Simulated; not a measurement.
# Calculations on LiWN₂

Part 1: A change

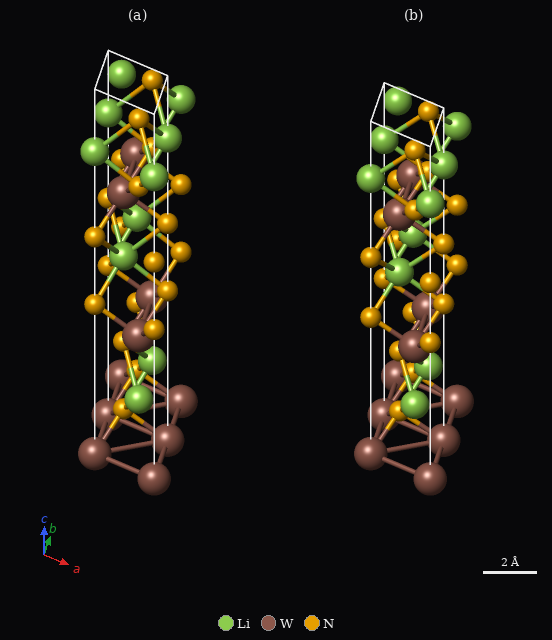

Left: a symmetric starting cell of LiWN2. Right: the same structure after one change, at the same scale. Style: ball-and-stick. Shown: the conventional cell (3 times the calculation's cell), repeated 1 × 2 × 1 with one cell outlined, from a free direction. Lengths and directions refer to the drawn axes.

All numbers below come from an electronic-structure code, DFT PBE, scalar-relativistic, plane waves, PAW. Settings: plane-wave cutoff 420 eV; k-point mesh 18 × 18 × 18; occupations gaussian; smearing width 0.1 eV; no spin polarisation.

**What distinguishes the right structure from the left one?**

The cell is strained by −8.9 % along c and +0.1 % across it (volume −8.6 %) and the N atoms are displaced by up to 0.06 Å (root mean square over those that move 0.04 Å) relative to the cell. No relaxation follows. The starting cell wasn't computed here and needn't be at equilibrium, so the pressure needn't be due to the change alone.

**How do the computed properties respond?**

The pressure is 14.4 GPa (not all of it need come from the change, since the unchanged cell can be under pressure at this level too). The principal stresses (compression positive) are 29.7 GPa along c and 6.8 GPa across it. The largest force is 0.98 eV/Å, on an N atom. The forces point along the displacements, not back (cosine 0.49). Some distances before and after: Li–N 2.359 → 2.228 Å, Li–N 2.188 → 2.108 Å, N–W 2.092 → 2.046 to 2.062 Å, W–W 2.961 → 2.965 Å. The space group stays R3m (No. 160).

Part 2: Distortion

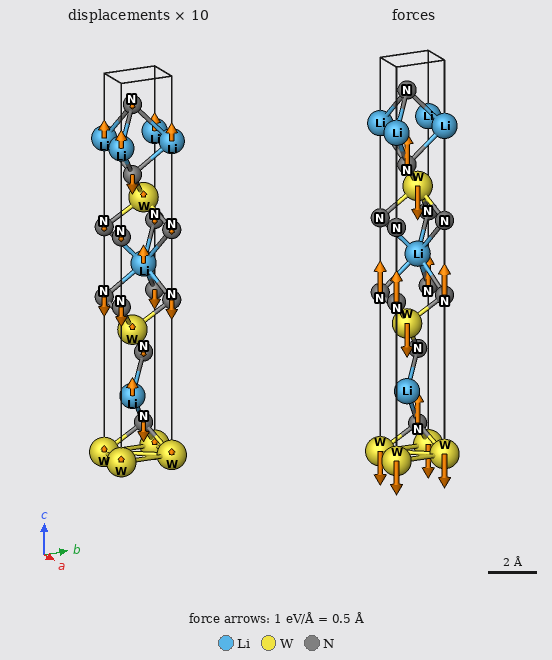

Left: a symmetric starting cell of LiWN₂, with orange arrows for the displacements applied to it (without the part that the change of the cell carries along). Right: the displaced structure with the computed forces. Besides, the cell is strained by +4.2 % along c and −4.8 % across it (volume −5.6 %). The picture is a ball-and-stick view of the conventional cell (3 times the calculation's cell), seen slightly off an axis. Lengths and directions refer to the drawn axes.

All numbers below come from DFT PBE, scalar-relativistic, plane waves, PAW. (plane-wave cutoff 420 eV; k-point mesh 18 × 18 × 18; occupations gaussian; smearing width 0.1 eV; no spin polarisation)

> Where do the forces point?

Atoms are displaced by up to 0.09 Å (root mean square over those that move 0.06 Å) relative to the cell: Li 0.08 Å along +c, W 0.03 Å along +c. No relaxation follows. The starting cell wasn't computed here and needn't be at equilibrium, so the pressure needn't be due to the change alone. Some distances before and after: W–W 2.961 → 2.818 Å, N–W 2.092 → 1.991 to 2.083 Å, Li–N 2.188 → 2.276 Å, Li–N 2.359 → 2.275 Å. The space group stays R3m (No. 160). The pressure is 22.7 GPa (not all of it need come from the change, since the unchanged cell can be under pressure at this level too). The principal stresses (compression positive) are 1.6 GPa along c and 33.3 GPa across it. The largest force is 3 eV/Å, on the W atom, along −c. The forces point partly back along the displacements (cosine −0.63).

Part 3: Distortion

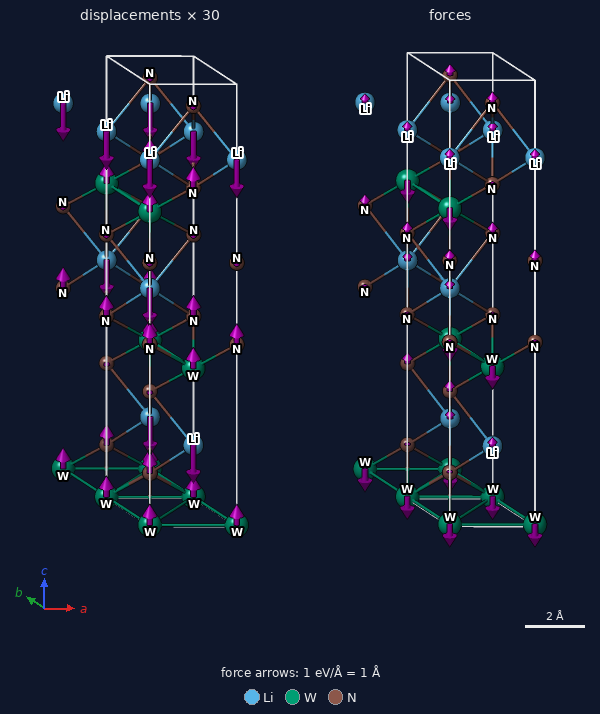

Left: a symmetric starting cell of LiWN$_{2}$, with purple arrows for the displacements applied to it (without the part that the change of the cell carries along). Right: the displaced structure with the computed forces. Besides, the cell is strained by +0.9 % along c and −2.1 % across it (volume −3.3 %). The picture is a ball-and-stick view of the conventional cell (3 times the calculation's cell), repeated 1 × 2 × 1 with one cell outlined, seen from a free direction. Lengths and directions refer to the drawn axes.

The calculation used DFT PBE, scalar-relativistic, plane waves, PAW. Set-up: plane-wave cutoff 420 eV; k-point mesh 18 × 18 × 18; occupations gaussian; smearing width 0.1 eV; no spin polarisation.

> Where do the forces point?

Atoms are displaced by up to 0.05 Å (root mean square over those that move 0.03 Å) relative to the cell: Li 0.05 Å along −c, W 0.03 Å along +c. No relaxation follows. The starting cell wasn't computed here and needn't be at equilibrium, so the pressure needn't be due to the change alone. The pressure is 5.6 GPa (not all of it need come from the change, since the unchanged cell can be under pressure at this level too). The principal stresses (compression positive) are −2.4 GPa along c and 9.6 GPa across it. The largest force is 0.87 eV/Å, on the W atom, along −c. The forces point partly back along the displacements (cosine −0.61). Near-neighbour distances before and after: Li–N 2.188 → 2.122 Å, W–W 2.961 → 2.899 Å, N–W 2.092 → 2.074 to 2.083 Å, Li–N 2.359 → 2.373 Å. The space group stays R3m (No. 160).

Timing: 3 timed runs behind this (PBE single point; inputs of 4 atoms) needed 35 to 48 s of wall time each, on one thread (processor not recorded). Launch command: `dft run input.yaml --threads 1 --pin off --max-ram 1331MiB --backend cpu --events-out ev --progress --plain --runs-dir out`. The program was a development build.
